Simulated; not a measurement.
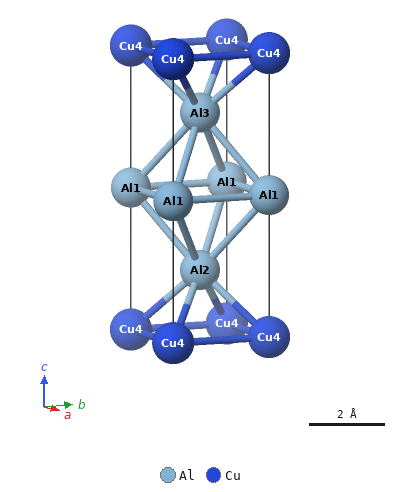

Fig. 1: The structure as given in the input (ball-and-stick view of the cell of the calculation, seen slightly off an axis; atoms are numbered from 1 in the order of the input). Near neighbours in the crystal (not all of them lie inside the picture): Al has 12 Al at 2.80 to 2.91 Å; Al has 8 Al at 2.80 to 2.91 Å and 4 Cu at 2.62 Å; Cu has 8 Al at 2.62 Å and 4 Cu at 2.80 Å.

## What a change does: single-point calculation on Al3Cu

System: Al3Cu (P4/mmm, 4 atoms in the cell).
Method of run 1: DFT PBE, scalar-relativistic, plane waves, PAW, no spin polarisation.

The structure derives from a Materials Project entry. Text and figures count atoms from 1; the logs count them from 0 in places.

Input, run 1:
```yaml
crystal:
  lattice:
    - [2.8029787992, 0.0, 0.0]
    - [0.0, 2.8029787992, 0.0]
    - [0.0, 0.0, 7.6757986713]
  atoms:
    - { symbol: Al, position: [0.0, 0.0, 0.5] }
    - { symbol: Al, position: [0.5, 0.5, 0.2227835995] }
    - { symbol: Al, position: [0.5, 0.5, 0.7772164005] }
    - { symbol: Cu, position: [0.0, 0.0, 0.0] }
basis:
  ecutwfc: 420
kpoints:
  mp_grid: { grid: [18, 18, 8] }
hamiltonian:
  xc: pbe
scf:
  occupations: { method: gaussian, width: 0.1 }
output:
  forces: true
  stress: true
  eigenvalues: true
```

Launched with:
```bash
dft run input.yaml --threads 1 --pin off --max-ram 2560MiB --backend cpu --events-out ev --progress --plain --runs-dir out
```

Hardware: 1 thread of Intel Xeon (Granite Rapids), 32 GiB of memory available, shared host.

Output, shortened to warnings, some set-up lines, iterations and results (run 1):
```
Basis set: ecut = 420 eV, 1205 PW (Γ), exchange–correlation on 40×40×108 points (8 copies of the dense FFT grid, shifted against one another)
Symmetry: 16 space group operations
k-points: 275 of 2592
Initial density: superposition of atomic densities (neutral atoms: chi_scale 0, normalization atom), corrected by the library's trained network
[...]
SCF iter   1: F=—  HF=-8238.068912 eV  |F-HF|=—  |Δ(HF+E_count)|=         —  Δρ=1.41e-3  dr2=3.42e-3  ethr=1.77e-3  ⟨swp⟩=6.2  Hψ=26643  notcnv=0
SCF iter   2: F=—  HF=-8238.068745 eV  |F-HF|=—  |Δ(HF+E_count)|=   1.67e-4  Δρ=8.99e-4  dr2=1.63e-3  ethr=1.22e-5  ⟨swp⟩=1.5  Hψ=7387  notcnv=0
SCF iter   3: F=—  HF=-8238.068566 eV  |F-HF|=—  |Δ(HF+E_count)|=   1.79e-4  Δρ=9.02e-5  dr2=1.03e-5  ethr=5.83e-6  ⟨swp⟩=1.9  Hψ=5453  notcnv=0
SCF iter   4: F=—  HF=-8238.068807 eV  |F-HF|=—  |Δ(HF+E_count)|=   2.42e-4  Δρ=1.24e-4  dr2=8.78e-6  ethr=3.70e-8  ⟨swp⟩=2.2  Hψ=7659  notcnv=0
SCF iter   5: F=—  HF=-8238.068807 eV  |F-HF|=—  |Δ(HF+E_count)|=   5.50e-8  Δρ=1.10e-4  dr2=3.83e-6  ethr=3.13e-8  ⟨swp⟩=2.1  Hψ=7237  notcnv=0
SCF iter   6: F=-8238.068806 eV  HF=-8238.068806 eV  |F-HF|=4.03e-9  |Δ(HF+E_count)|=   9.30e-7  Δρ=6.82e-6  dr2=3.02e-8  ethr=3.57e-10  ⟨swp⟩=4.1  Hψ=21955  notcnv=0
SCF 1 converged in 6 iterations: F = -8238.068806 eV  dr2 = 3.02e-8
SCF converged after 6 iterations
Free energy (F): -8238.068806 eV
Harris-Foulkes:  -8238.068806 eV  (|F-HF|=4.03e-9)
Internal energy: -8238.063405 eV  (E = F + TS)
E sigma→0 (E₀):  -8238.066106 eV
Entropy (-TS):   -0.005401 eV (-1.350 meV/atom)
Fermi energy:    9.948054 eV
--- Per-component energies (eV) ---
  E_band       = -457.288747
  E_kinetic    = 368.768329
  E_local      = -7568.375368  (includes V_loc(G=0)·N_el)
  E_nonlocal   = 417.524943
  E_hartree    = 3493.382586
  E_xc         = -209.521645
  E_vxc        = -203.484649  (∫ρ·V_xc dr)
  E_paw        = -3062.498487  (= ΣΔE_a)
  E_vpaw       = -458.476939  (= ΣTr[D̂ρ^β])
  E_aug_tail   = 0.000278  (compensation charges beyond the density's cutoff)
  E_ewald      = -1677.344040
  E_smearing   = -0.005401  (= −TS)
  E_closure    = -0.000000  (closes the sum)
  Σ components = -8238.068806   (vs F -8238.068806, Δ=0.00e0)
--- Forces (eV/Å), atoms counted from 1 ---
  atom   1  Al     0.00000000    -0.00000000     0.00000000
  atom   2  Al     0.00000000     0.00000000     0.03469459
  atom   3  Al     0.00000000     0.00000000    -0.03469459
  atom   4  Cu    -0.00000000     0.00000000     0.00000000
  max |Σ_I F_I| component: 6.94e-18 eV/Å
--- Stress (GPa, compression-positive) ---
        0.002140       0.000000       0.000000
        0.000000       0.002140       0.000000
        0.000000       0.000000      -0.078653
  P = ⅓ Tr σ = -0.0248 GPa (-0.248 kbar)
```

For run 2 the input was changed thus:
```diff
-    - [2.8029787992, 0.0, 0.0]
-    - [0.0, 2.8029787992, 0.0]
-    - [0.0, 0.0, 7.6757986713]
+    - [2.8233439716, 0.0, 0.0]
+    - [0.0, 2.8233439716, 0.0]
+    - [0.0, 0.0, 7.4455247112]
-    - { symbol: Al, position: [0.5, 0.5, 0.2227835995] }
-    - { symbol: Al, position: [0.5, 0.5, 0.7772164005] }
+    - { symbol: Al, position: [0.5, 0.5, 0.2234441868] }
+    - { symbol: Al, position: [0.5, 0.5, 0.7765558132] }
-  ecutwfc: 420
+  ecutwfc: "40.4 Ry"
```

What does this change do to the results?

With the same functional and potentials, run 2 lies 5.5 meV per atom higher (other lines of the input change too). The pressure goes from −0.02 to 1.57 GPa. The largest force goes from 0.035 to 0.002 eV/Å. The volume per atom goes from 15.08 to 14.84 Å³. The SCF takes 7 iterations against 6. The plane waves at Γ go from 1205 to 1725. On the same kind of shared host run 2 took about 2.2 times as long.

Output, shortened to warnings, some set-up lines, iterations and results (run 2):
```
Basis set: ecut = 549.6700021689576 eV, 1725 PW (Γ), exchange–correlation on 48×48×120 points (8 copies of the dense FFT grid, shifted against one another)
Symmetry: 16 space group operations
k-points: 275 of 2592
Initial density: superposition of atomic densities (neutral atoms: chi_scale 0, normalization atom), corrected by the library's trained network
[...]
SCF iter   1: F=—  HF=-8238.047354 eV  |F-HF|=—  |Δ(HF+E_count)|=         —  Δρ=1.52e-3  dr2=4.15e-3  ethr=1.77e-3  ⟨swp⟩=6.2  Hψ=26705  notcnv=0
SCF iter   2: F=—  HF=-8238.047039 eV  |F-HF|=—  |Δ(HF+E_count)|=   3.15e-4  Δρ=1.12e-3  dr2=2.52e-3  ethr=1.48e-5  ⟨swp⟩=1.5  Hψ=7442  notcnv=0
SCF iter   3: F=—  HF=-8238.047488 eV  |F-HF|=—  |Δ(HF+E_count)|=   4.49e-4  Δρ=3.10e-3  dr2=3.42e-3  ethr=8.99e-6  ⟨swp⟩=2.0  Hψ=7131  notcnv=0
SCF iter   4: F=—  HF=-8238.046746 eV  |F-HF|=—  |Δ(HF+E_count)|=   7.41e-4  Δρ=1.41e-4  dr2=1.71e-5  ethr=8.99e-6  ⟨swp⟩=2.1  Hψ=7274  notcnv=0
SCF iter   5: F=—  HF=-8238.046765 eV  |F-HF|=—  |Δ(HF+E_count)|=   1.88e-5  Δρ=1.22e-4  dr2=6.29e-6  ethr=6.11e-8  ⟨swp⟩=2.1  Hψ=7573  notcnv=0
SCF iter   6: F=—  HF=-8238.046764 eV  |F-HF|=—  |Δ(HF+E_count)|=   1.02e-6  Δρ=2.02e-5  dr2=2.12e-7  ethr=2.25e-8  ⟨swp⟩=2.2  Hψ=6358  notcnv=0
SCF iter   7: F=-8238.046764 eV  HF=-8238.046764 eV  |F-HF|=5.49e-8  |Δ(HF+E_count)|=   5.65e-9  Δρ=1.33e-5  dr2=7.92e-8  ethr=3.57e-10  ⟨swp⟩=5.1  Hψ=18299  notcnv=0
SCF 1 converged in 7 iterations: F = -8238.046764 eV  dr2 = 7.92e-8
SCF converged after 7 iterations
Free energy (F): -8238.046764 eV
Harris-Foulkes:  -8238.046764 eV  (|F-HF|=5.49e-8)
Internal energy: -8238.040362 eV  (E = F + TS)
E sigma→0 (E₀):  -8238.043563 eV
Entropy (-TS):   -0.006402 eV (-1.600 meV/atom)
Fermi energy:    10.129107 eV
--- Per-component energies (eV) ---
  E_band       = -453.056350
  E_kinetic    = 369.639861
  E_local      = -7413.991072  (includes V_loc(G=0)·N_el)
  E_nonlocal   = 418.013054
  E_hartree    = 3418.217953
  E_xc         = -209.969415
  E_vxc        = -204.070936  (∫ρ·V_xc dr)
  E_paw        = -3062.811775  (= ΣΔE_a)
  E_vpaw       = -459.052103  (= ΣTr[D̂ρ^β])
  E_aug_tail   = 0.000091  (compensation charges beyond the density's cutoff)
  E_ewald      = -1757.139060
  E_smearing   = -0.006402  (= −TS)
  E_closure    = 0.000000  (closes the sum)
  Σ components = -8238.046764   (vs F -8238.046764, Δ=0.00e0)
--- Forces (eV/Å), atoms counted from 1 ---
  atom   1  Al     0.00000000     0.00000000     0.00000000
  atom   2  Al     0.00000000     0.00000000    -0.00217588
  atom   3  Al     0.00000000     0.00000000     0.00217588
  atom   4  Cu     0.00000000     0.00000000     0.00000000
  max |Σ_I F_I| component: 6.51e-19 eV/Å
--- Stress (GPa, compression-positive) ---
       -0.017443       0.000000       0.000000
        0.000000      -0.017443       0.000000
        0.000000       0.000000       4.744068
  P = ⅓ Tr σ = 1.5697 GPa (15.697 kbar)
```

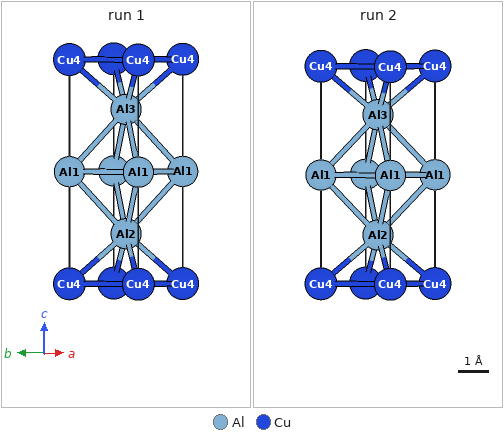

Fig. 2: The two input geometries at one scale (ball-and-stick view of the cell of the calculation, seen at an oblique angle). The largest moves relative to the cell, 0.005 Å, are those of Al2 and Al3. Cu stays in place. The drawn cell changes as follows: a = b 2.803 → 2.823 Å (+0.7 %), c 7.676 → 7.446 Å (−3.0 %); the volume changes by −1.6 %. Among the contacts that change: Al1–Al2 2.908 → 2.868 Å, Al1–Al1 2.803 → 2.823 Å, Cu4–Cu4 2.803 → 2.823 Å, Al2–Cu4 2.618 → 2.599 Å.

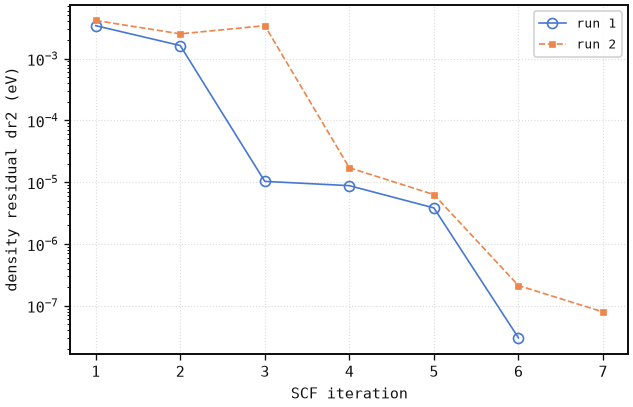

Fig. 3: Convergence of the two runs: density residual dr2 against the SCF iteration. Run 1 takes 6 iterations in all, and run 2 takes 7.

The two runs side by side:

```csv
quantity,run 1,run 2
outcome,converged,converged
free energy per atom (eV),−2059.5172,−2059.5117
"energy per atom, smearing taken to zero (eV)",−2059.5165,−2059.5109
gap on the mesh (eV),0.00,0.00
pressure (GPa),−0.02,1.57
volume per atom (Å³),15.08,14.84
largest force (eV/Å),0.035,0.002
SCF iterations,6,7
irreducible k-points,275,275
plane waves at Γ,1205,1725
wall time (shared host),6.7 s,15 s
```
